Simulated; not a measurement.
System: VSe.

Space group P6_3/mmc; the calculation finds a residual pressure of about 5 GPa at this fixed cell; spin-polarised. Net moment 4.1 μB in the 4-atom cell of the calculation; not all magnetic orders were tried. Another magnetic order may lie lower.

```cif
data_structure
_symmetry_space_group_name_H-M 'P 1'
_symmetry_Int_Tables_number 1
_cell_length_a 3.5820
_cell_length_b 3.5820
_cell_length_c 5.9920
_cell_angle_alpha 90.000
_cell_angle_beta 90.000
_cell_angle_gamma 120.000
_cell_volume 66.58
loop_
_atom_site_label
_atom_site_type_symbol
_atom_site_fract_x
_atom_site_fract_y
_atom_site_fract_z
_atom_site_occupancy
V1 V 0.00000 0.00000 0.00000 1
V2 V 0.00000 0.00000 0.50000 1
Se1 Se 0.33333 0.66667 0.25000 1
Se2 Se 0.66667 0.33333 0.75000 1
```

The calculation used DFT PBE, scalar-relativistic, plane waves, PAW.

### How does the converged density differ from a superposition of free atoms?

Se–V (2.55 Å): Δρ is +0.04 e/Å³ at the midpoint.
- V–V (3.00 Å): Δρ is +0.018 e/Å³ at the midpoint.
- Over the whole cell, outside the masked cores, the largest gain, 0.06 e/Å³, lies 1.1 Å from a selenium nucleus and 1.6 Å from a vanadium one, and the largest loss lies at the edge of the masked core of Se.
- In all about 0.17 e an atom is rearranged against the free atoms.
- Bader charges: V +1.09 and Se −1.09 e.

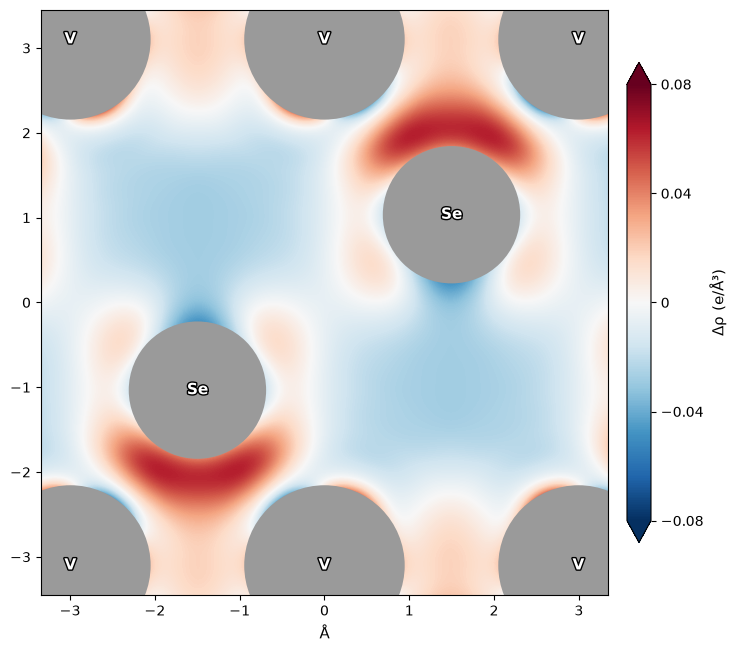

Computed deformation density: a map on the (110) plane of the conventional cell, with grey discs over the atomic cores.

Cores are masked to 0.9 Å (V) and 0.8 Å (Se).

In a PAW calculation such maps are meaningful between the atoms, not at the nuclei.

Caution: this solution isn't shown to be the electronic ground state.

Timing: the run behind this (4 atoms in its input) took 53 s (wall time) on 2 threads of Arm Neoverse N1, with a peak memory of 0.55 GiB. Launch command: `dft run input.yaml --threads 2 --pin off --max-ram 4096MiB --backend cpu --events-out ev --progress --plain --runs-dir out`. The host was shared, and the program was a development build.
